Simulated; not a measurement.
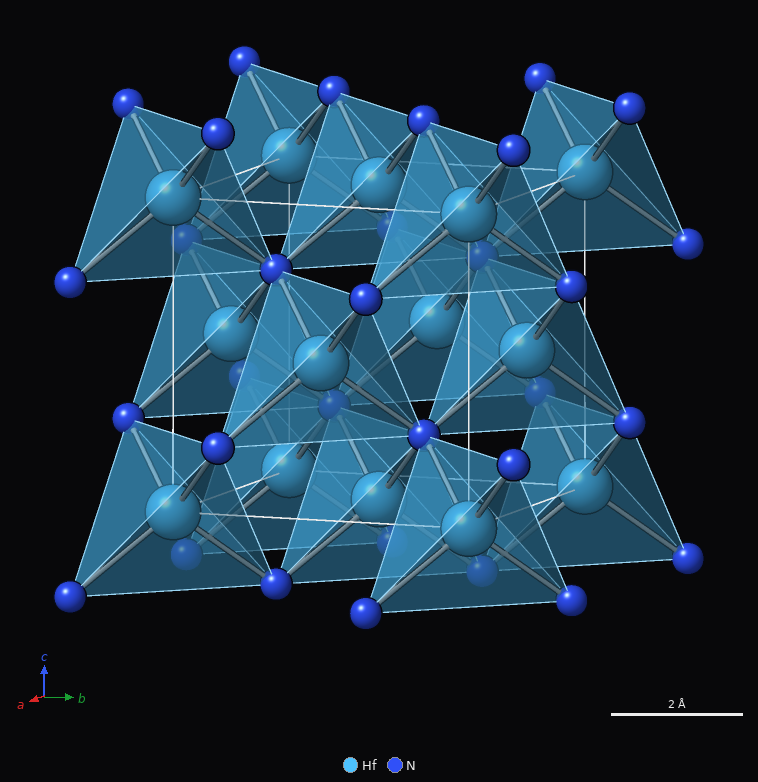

*The structure as given in the input (polyhedral view of the cell 4 times as large as that of the calculation, set on its symmetry axes, seen slightly off an axis; polyhedra are completed across the faces of the cell).*

Phonon calculation, with input and output: HfN (part 1 of 2)

HfN (F-43m, 2 atoms in the cell), computed with DFT, PBEsol, all-electron LAPW, scalar-relativistic; harmonic phonons by finite displacements, no spin polarisation.

The structure derives from a Materials Project entry.

**Input**
```yaml
crystal:
  lattice:
    - [0.0, 2.43401918919, 2.43401918919]
    - [2.43401918919, 0.0, 2.43401918919]
    - [2.43401918919, 2.43401918919, 0.0]
  atoms:
    - { symbol: Hf, position: [0.0, 0.0, 0.0] }
    - { symbol: "N", position: [0.75, 0.75, 0.75] }
kpoints:
  mp_grid: { grid: [12, 12, 12] }
scf:
  occupations: { method: fermi_dirac, width: 0.05 }
hamiltonian:
  xc: pbesol
  pseudopotentials: { kind: all_electron, lapw: { basis_error: 0.0005 } }
phonons:
  qmesh: [2, 2, 2]
  qpath:
    path:
      - [0.0, 0.0, 0.0]
      - [-0.5, -0.5, 0.0]
      - [-0.375, -0.375, 0.25]
      - [-0.375, 0.0, 0.375]
      - [0.0, 0.0, 0.0]
      - [0.0, 0.0, 0.5]
      - [-0.5, -0.25, 0.25]
      - [-0.5, -0.5, 0.0]
    npoints: 6
  temperatures: { t_min: 0, t_max: 1000, t_step: 100 }
```

Launch command:
```bash
dft run input.yaml --threads 2 --pin off --max-ram 6144MiB --backend cpu --events-out ev --progress --plain --runs-dir out
```

**The program's output**
```
LAPW: plane waves up to 11.000 Å⁻¹, error target 5.0e-4 eV per atom; small_component_spin mean_spin; N in spheres of 0.853 Å, 7 of its electrons in bands, Dirac shells []; Hf in spheres of 1.192 Å, 44 of its electrons in bands, Dirac shells [] (how accurate: hamiltonian.pseudopotentials.lapw.basis_error, Limitations)
Engine: dft, aarch64-unknown-linux-gnu
Pseudopotentials: kind: all_electron
Pseudopotential: Hf, LAPW, valence charge 44, lapw/all_electron/scalar/gaussian/Hf, Koelling and Harmon's equation, gaussian nucleus
Pseudopotential: N, LAPW, valence charge 7, lapw/all_electron/scalar/gaussian/N, Koelling and Harmon's equation, gaussian nucleus
Functional definition: PBEsol
  exchange = pbesol_x
  correlation = pbesol_c
Crystal: 4 atoms, lattice volume = 57.681 Å³
Basis set: ecut = 461.03008802531457 eV, 1281 PW (Γ), FFT grids on a1, a2, −a1+a2+a3, exchange–correlation at level 2
Bands: 62, of which v1, the nominal top of the filled ones, is band 51 counted from 1 (50 counted from 0)
Symmetry: 16 space group operations
k-points: 100 of 864 (time reversal used)
Non-local potential: Hf, projectors of the file, none
Non-local potential: N, projectors of the file, none
Initial density: superposition of atomic densities (chi_scale 0.1, normalization cell, long waves kept (reshape's long-wave potential 0.00 eV rms))
Initial wavefunctions: plane waves of lowest kinetic energy (no species holds an atomic orbital)
Functional: x = pbesol(κ = 0.804, μ = 0.12345679012345678), c = pbesol(β = 0.046)
iter 1 solved again at ethr=1.42e-2 eV; its pass at ethr=1.00e-1 eV (dr2=1.45e1 eV) is discarded
SCF iter   1: F=—  HF=-823234.223923 eV  |F-HF|=—  |Δ(HF+E_count)|=         —  Δρ=1.37e-1  dr2=1.45e1  ethr=1.42e-2  ⟨swp⟩=2.0  Hψ=38347  notcnv=0
preconditioner: auto → LDOS  [metal: Δε(μ)=0.033 eV  Ē_g=18.712 eV  σ=0.050 eV  W_gap=0.16  n_scr=28 (ndim 8)  ℏωp=37.2 eV  f_vac=0.012  D(μ)=2.02/eV (n_scr^D=14)  β→1.0]
SCF iter   2: F=—  HF=-823230.205468 eV  |F-HF|=—  |Δ(HF+E_count)|=    4.02e0  Δρ=5.60e-2  dr2=1.69e0  ethr=1.42e-2  ⟨swp⟩=3.0  Hψ=18084  notcnv=0
iter 3 solved again at ethr=5.02e-5 eV; its pass at ethr=1.66e-3 eV (dr2=5.12e-2 eV) is discarded
SCF iter   3: F=—  HF=-823229.463390 eV  |F-HF|=—  |Δ(HF+E_count)|=   7.42e-1  Δρ=8.25e-3  dr2=5.13e-2  ethr=5.02e-5  ⟨swp⟩=2.0  Hψ=32387  notcnv=0
SCF iter   4: F=—  HF=-823229.238569 eV  |F-HF|=—  |Δ(HF+E_count)|=         —  Δρ=6.20e-3  dr2=2.77e-2  ethr=5.02e-5  ⟨swp⟩=3.0  Hψ=19416  notcnv=0
the basis was enlarged: its passes take 885.9 KiB over the memory plan, 2 of 2 planned eigensolver slots
SCF iter   5: F=—  HF=-823229.227921 eV  |F-HF|=—  |Δ(HF+E_count)|=   1.06e-2  Δρ=1.58e-3  dr2=1.10e-3  ethr=2.71e-5  ⟨swp⟩=2.5  Hψ=18257  notcnv=0
SCF iter   6: F=—  HF=-823229.227907 eV  |F-HF|=—  |Δ(HF+E_count)|=   1.42e-5  Δρ=4.09e-4  dr2=8.74e-5  ethr=1.08e-6  ⟨swp⟩=2.1  Hψ=17597  notcnv=0
SCF iter   7: F=—  HF=-823229.227886 eV  |F-HF|=—  |Δ(HF+E_count)|=   2.15e-5  Δρ=9.41e-5  dr2=6.31e-6  ethr=8.57e-8  ⟨swp⟩=2.0  Hψ=17587  notcnv=0
SCF iter   8: F=—  HF=-823229.227884 eV  |F-HF|=—  |Δ(HF+E_count)|=   1.83e-6  Δρ=1.30e-5  dr2=7.61e-8  ethr=6.19e-9  ⟨swp⟩=2.9  Hψ=17964  notcnv=0
SCF iter   9: F=—  HF=-823229.227884 eV  |F-HF|=—  |Δ(HF+E_count)|=   5.01e-9  Δρ=2.15e-6  dr2=2.61e-9  ethr=7.46e-11  ⟨swp⟩=3.0  Hψ=18109  notcnv=0
SCF iter  10: F=-823229.227884 eV  HF=-823229.227884 eV  |F-HF|=1.75e-9  |Δ(HF+E_count)|=  1.16e-10  Δρ=2.94e-7  dr2=2.45e-11  ethr=2.03e-11 (applied; sched 2.56e-12)  ⟨swp⟩=2.0  Hψ=17585  notcnv=0
SCF 1 converged in 10 iterations: F = -823229.227884 eV  dr2 = 2.45e-11
phonons: the bands overlap, so this run is a metal and interpolates without the dipole-dipole term. If the crystal is really an insulator or semiconductor, its LO-TO splitting is missing
Symmetry: 4 space group operations
k-points: 172 of 864 (time reversal used)
Initial density: handed on by an earlier stage of this run
Initial wavefunctions: plane waves of lowest kinetic energy (no species holds an atomic orbital; no wavefunctions were taken with the density)
iter 1 solved again at ethr=1.09e-6 eV; its pass at ethr=1.00e-1 eV (dr2=1.11e-3 eV) is discarded
SCF iter   1: F=—  HF=-823229.227394 eV  |F-HF|=—  |Δ(HF+E_count)|=         —  Δρ=1.03e-3  dr2=1.10e-3  ethr=1.09e-6  ⟨swp⟩=4.0  Hψ=77076  notcnv=0
preconditioner: auto → LDOS  [metal: Δε(μ)=0.003 eV  Ē_g=19.064 eV  σ=0.050 eV  W_gap=0.02  n_scr=28 (ndim 8)  ℏωp=37.2 eV  f_vac=0.083  D(μ)=2.17/eV (n_scr^D=20)  β→1.0]
SCF iter   2: F=—  HF=-823229.227159 eV  |F-HF|=—  |Δ(HF+E_count)|=   2.35e-4  Δρ=4.32e-4  dr2=1.18e-4  ethr=1.08e-6  ⟨swp⟩=3.0  Hψ=31171  notcnv=0
iter 3 solved again at ethr=7.85e-9 eV; its pass at ethr=1.16e-7 eV (dr2=8.01e-6 eV) is discarded
SCF iter   3: F=—  HF=-823229.227113 eV  |F-HF|=—  |Δ(HF+E_count)|=   4.57e-5  Δρ=7.60e-5  dr2=8.02e-6  ethr=7.85e-9  ⟨swp⟩=2.0  Hψ=52770  notcnv=0
SCF iter   4: F=—  HF=-823229.227112 eV  |F-HF|=—  |Δ(HF+E_count)|=   1.59e-6  Δρ=3.59e-5  dr2=6.85e-7  ethr=7.85e-9  ⟨swp⟩=2.5  Hψ=30699  notcnv=0
SCF iter   5: F=—  HF=-823229.227111 eV  |F-HF|=—  |Δ(HF+E_count)|=   6.31e-7  Δρ=8.97e-6  dr2=2.67e-8  ethr=6.71e-10  ⟨swp⟩=2.0  Hψ=30130  notcnv=0
SCF iter   6: F=—  HF=-823229.227111 eV  |F-HF|=—  |Δ(HF+E_count)|=   1.23e-8  Δρ=2.96e-6  dr2=2.67e-9  ethr=2.62e-11  ⟨swp⟩=2.8  Hψ=30634  notcnv=0
SCF iter   7: F=-823229.227111 eV  HF=-823229.227111 eV  |F-HF|=4.66e-10  |Δ(HF+E_count)|=   1.54e-8  Δρ=1.45e-6  dr2=4.79e-10  ethr=2.03e-11 (applied; sched 2.61e-12)  ⟨swp⟩=2.0  Hψ=30130  notcnv=0
SCF 2 converged in 7 iterations: F = -823229.227111 eV  dr2 = 4.79e-10
Symmetry: 2 space group operations
k-points: 242 of 864 (time reversal used)
iter 1 solved again at ethr=2.08e-7 eV; its pass at ethr=1.00e-1 eV (dr2=2.13e-4 eV) is discarded
SCF iter   1: F=—  HF=-823229.227286 eV  |F-HF|=—  |Δ(HF+E_count)|=         —  Δρ=6.55e-4  dr2=2.01e-4  ethr=2.08e-7  ⟨swp⟩=4.3  Hψ=114051  notcnv=0
preconditioner: auto → LDOS  [metal: Δε(μ)=0.004 eV  Ē_g=19.064 eV  σ=0.050 eV  W_gap=0.02  n_scr=28 (ndim 8)  ℏωp=37.2 eV  f_vac=0.084  D(μ)=2.16/eV (n_scr^D=20)  β→1.0]
SCF iter   2: F=—  HF=-823229.227214 eV  |F-HF|=—  |Δ(HF+E_count)|=   7.23e-5  Δρ=2.43e-4  dr2=2.27e-5  ethr=1.97e-7  ⟨swp⟩=3.0  Hψ=44790  notcnv=0
iter 3 solved again at ethr=5.55e-10 eV; its pass at ethr=2.23e-8 eV (dr2=5.66e-7 eV) is discarded
SCF iter   3: F=—  HF=-823229.227201 eV  |F-HF|=—  |Δ(HF+E_count)|=   1.25e-5  Δρ=3.25e-5  dr2=5.66e-7  ethr=5.55e-10  ⟨swp⟩=2.0  Hψ=75195  notcnv=0
SCF iter   4: F=—  HF=-823229.227201 eV  |F-HF|=—  |Δ(HF+E_count)|=   7.85e-8  Δρ=1.36e-5  dr2=1.01e-7  ethr=5.55e-10  ⟨swp⟩=3.0  Hψ=44504  notcnv=0
SCF iter   5: F=—  HF=-823229.227201 eV  |F-HF|=—  |Δ(HF+E_count)|=   6.48e-8  Δρ=3.49e-6  dr2=4.78e-9  ethr=9.88e-11  ⟨swp⟩=2.0  Hψ=42536  notcnv=0
SCF iter   6: F=—  HF=-823229.227201 eV  |F-HF|=—  |Δ(HF+E_count)|=   1.86e-9  Δρ=6.32e-7  dr2=1.73e-10  ethr=2.04e-11 (applied; sched 4.69e-12)  ⟨swp⟩=2.0  Hψ=42543  notcnv=0
SCF iter   7: F=-823229.227201 eV  HF=-823229.227201 eV  |F-HF|=1.16e-10  |Δ(HF+E_count)|=  3.49e-10  Δρ=4.56e-7  dr2=5.22e-11  ethr=2.03e-11 (applied; sched 1.00e-12)  ⟨swp⟩=2.0  Hψ=42536  notcnv=0
SCF 3 converged in 7 iterations: F = -823229.227201 eV  dr2 = 5.22e-11
iter 1 solved again at ethr=1.03e-6 eV; its pass at ethr=1.00e-1 eV (dr2=1.05e-3 eV) is discarded
SCF iter   1: F=—  HF=-823229.227482 eV  |F-HF|=—  |Δ(HF+E_count)|=         —  Δρ=9.27e-4  dr2=1.04e-3  ethr=1.03e-6  ⟨swp⟩=4.0  Hψ=77174  notcnv=0
preconditioner: auto → LDOS  [metal: Δε(μ)=0.003 eV  Ē_g=19.064 eV  σ=0.050 eV  W_gap=0.02  n_scr=28 (ndim 8)  ℏωp=37.2 eV  f_vac=0.084  D(μ)=2.16/eV (n_scr^D=20)  β→1.0]
iter 2 solved again at ethr=5.73e-8 eV; its pass at ethr=1.02e-6 eV (dr2=5.85e-5 eV) is discarded
SCF iter   2: F=—  HF=-823229.227164 eV  |F-HF|=—  |Δ(HF+E_count)|=   3.18e-4  Δρ=4.06e-4  dr2=5.85e-5  ethr=5.73e-8  ⟨swp⟩=2.0  Hψ=53149  notcnv=0
SCF iter   3: F=—  HF=-823229.227140 eV  |F-HF|=—  |Δ(HF+E_count)|=   2.41e-5  Δρ=7.63e-5  dr2=6.37e-6  ethr=5.73e-8  ⟨swp⟩=3.0  Hψ=31501  notcnv=0
SCF iter   4: F=—  HF=-823229.227140 eV  |F-HF|=—  |Δ(HF+E_count)|=   4.80e-7  Δρ=3.29e-5  dr2=1.36e-6  ethr=6.24e-9  ⟨swp⟩=2.7  Hψ=30416  notcnv=0
SCF iter   5: F=—  HF=-823229.227137 eV  |F-HF|=—  |Δ(HF+E_count)|=   2.70e-6  Δρ=1.88e-5  dr2=2.79e-7  ethr=1.34e-9  ⟨swp⟩=2.2  Hψ=30168  notcnv=0
SCF iter   6: F=—  HF=-823229.227137 eV  |F-HF|=—  |Δ(HF+E_count)|=   3.38e-8  Δρ=9.63e-6  dr2=5.75e-8  ethr=2.73e-10  ⟨swp⟩=2.0  Hψ=30132  notcnv=0
SCF iter   7: F=—  HF=-823229.227137 eV  |F-HF|=—  |Δ(HF+E_count)|=  6.98e-10  Δρ=2.66e-6  dr2=2.97e-9  ethr=5.64e-11  ⟨swp⟩=2.0  Hψ=30144  notcnv=0
SCF iter   8: F=-823229.227137 eV  HF=-823229.227137 eV  |F-HF|=3.49e-10  |Δ(HF+E_count)|=  4.66e-10  Δρ=3.24e-7  dr2=4.97e-11  ethr=2.03e-11 (applied; sched 2.91e-12)  ⟨swp⟩=2.0  Hψ=30132  notcnv=0
SCF 4 converged in 8 iterations: F = -823229.227137 eV  dr2 = 4.97e-11
iter 1 solved again at ethr=6.23e-7 eV; its pass at ethr=1.00e-1 eV (dr2=6.36e-4 eV) is discarded
SCF iter   1: F=—  HF=-823229.227585 eV  |F-HF|=—  |Δ(HF+E_count)|=         —  Δρ=9.19e-4  dr2=6.26e-4  ethr=6.23e-7  ⟨swp⟩=4.0  Hψ=109431  notcnv=0
SCF iter   2: F=—  HF=-823229.227339 eV  |F-HF|=—  |Δ(HF+E_count)|=   2.46e-4  Δρ=4.38e-4  dr2=7.45e-5  ethr=6.14e-7  ⟨swp⟩=3.0  Hψ=44725  notcnv=0
iter 3 solved again at ethr=4.13e-9 eV; its pass at ethr=7.31e-8 eV (dr2=4.21e-6 eV) is discarded
SCF iter   3: F=—  HF=-823229.227305 eV  |F-HF|=—  |Δ(HF+E_count)|=   3.31e-5  Δρ=7.43e-5  dr2=4.21e-6  ethr=4.13e-9  ⟨swp⟩=2.0  Hψ=75048  notcnv=0
SCF iter   4: F=—  HF=-823229.227304 eV  |F-HF|=—  |Δ(HF+E_count)|=   1.61e-6  Δρ=3.10e-5  dr2=4.28e-7  ethr=4.13e-9  ⟨swp⟩=3.0  Hψ=43060  notcnv=0
SCF iter   5: F=—  HF=-823229.227303 eV  |F-HF|=—  |Δ(HF+E_count)|=   2.93e-7  Δρ=8.69e-6  dr2=3.06e-8  ethr=4.20e-10  ⟨swp⟩=2.1  Hψ=42579  notcnv=0
SCF iter   6: F=—  HF=-823229.227303 eV  |F-HF|=—  |Δ(HF+E_count)|=   3.00e-8  Δρ=3.14e-6  dr2=3.26e-9  ethr=3.00e-11  ⟨swp⟩=2.0  Hψ=42536  notcnv=0
SCF iter   7: F=-823229.227303 eV  HF=-823229.227303 eV  |F-HF|=1.51e-9  |Δ(HF+E_count)|=   1.75e-9  Δρ=1.13e-6  dr2=3.96e-10  ethr=2.03e-11 (applied; sched 3.19e-12)  ⟨swp⟩=2.0  Hψ=42536  notcnv=0
SCF 5 converged in 7 iterations: F = -823229.227303 eV  dr2 = 3.96e-10
Basis set: ecut = 461.03008802531457 eV, 1273 PW (Γ), FFT grids on a1, a2, −a2+a3, exchange–correlation at level 2
Symmetry: 12 space group operations
k-points: 98 of 864 (time reversal used)
iter 1 solved again at ethr=1.42e-2 eV; its pass at ethr=1.00e-1 eV (dr2=1.45e1 eV) is discarded
SCF iter   1: F=—  HF=-823234.223919 eV  |F-HF|=—  |Δ(HF+E_count)|=         —  Δρ=1.37e-1  dr2=1.45e1  ethr=1.42e-2  ⟨swp⟩=2.0  Hψ=37435  notcnv=0
preconditioner: auto → LDOS  [metal: Δε(μ)=0.033 eV  Ē_g=18.709 eV  σ=0.050 eV  W_gap=0.16  n_scr=28 (ndim 8)  ℏωp=37.2 eV  f_vac=0.012  D(μ)=2.02/eV (n_scr^D=16)  β→1.0]
SCF iter   2: F=—  HF=-823230.240232 eV  |F-HF|=—  |Δ(HF+E_count)|=    3.98e0  Δρ=5.53e-2  dr2=1.66e0  ethr=1.42e-2  ⟨swp⟩=3.0  Hψ=17742  notcnv=0
iter 3 solved again at ethr=5.14e-5 eV; its pass at ethr=1.63e-3 eV (dr2=5.25e-2 eV) is discarded
SCF iter   3: F=—  HF=-823229.472016 eV  |F-HF|=—  |Δ(HF+E_count)|=   7.68e-1  Δρ=8.28e-3  dr2=5.26e-2  ethr=5.14e-5  ⟨swp⟩=2.0  Hψ=31596  notcnv=0
SCF iter   4: F=—  HF=-823229.238347 eV  |F-HF|=—  |Δ(HF+E_count)|=         —  Δρ=6.21e-3  dr2=2.85e-2  ethr=5.14e-5  ⟨swp⟩=3.0  Hψ=18955  notcnv=0
the basis was enlarged: its passes take 885.9 KiB over the memory plan, 2 of 2 planned eigensolver slots
SCF iter   5: F=—  HF=-823229.227861 eV  |F-HF|=—  |Δ(HF+E_count)|=   1.05e-2  Δρ=1.56e-3  dr2=1.07e-3  ethr=2.79e-5  ⟨swp⟩=2.4  Hψ=17765  notcnv=0
SCF iter   6: F=—  HF=-823229.227897 eV  |F-HF|=—  |Δ(HF+E_count)|=   3.60e-5  Δρ=3.85e-4  dr2=7.89e-5  ethr=1.05e-6  ⟨swp⟩=2.1  Hψ=17169  notcnv=0
SCF iter   7: F=—  HF=-823229.227885 eV  |F-HF|=—  |Δ(HF+E_count)|=   1.16e-5  Δρ=8.73e-5  dr2=6.11e-6  ethr=7.74e-8  ⟨swp⟩=2.0  Hψ=17177  notcnv=0
SCF iter   8: F=—  HF=-823229.227884 eV  |F-HF|=—  |Δ(HF+E_count)|=   1.48e-6  Δρ=1.17e-5  dr2=7.02e-8  ethr=5.99e-9  ⟨swp⟩=2.8  Hψ=17479  notcnv=0
SCF iter   9: F=—  HF=-823229.227884 eV  |F-HF|=—  |Δ(HF+E_count)|=  4.66e-10  Δρ=3.15e-6  dr2=6.24e-9  ethr=6.88e-11  ⟨swp⟩=3.0  Hψ=17705  notcnv=0
SCF iter  10: F=-823229.227884 eV  HF=-823229.227884 eV  |F-HF|=5.82e-10  |Δ(HF+E_count)|=   2.79e-9  Δρ=1.15e-6  dr2=5.94e-10  ethr=2.03e-11 (applied; sched 6.12e-12)  ⟨swp⟩=2.4  Hψ=17244  notcnv=0
SCF 6 converged in 10 iterations: F = -823229.227884 eV  dr2 = 5.94e-10
iter 1 solved again at ethr=4.61e-7 eV; its pass at ethr=1.00e-1 eV (dr2=4.71e-4 eV) is discarded
```

Timing: the PBEsol phonon run behind this needed 53 min of wall time on 2 threads of Arm Neoverse V1, with a peak memory of 2.3 GiB. The host was shared, and the program was a development build.
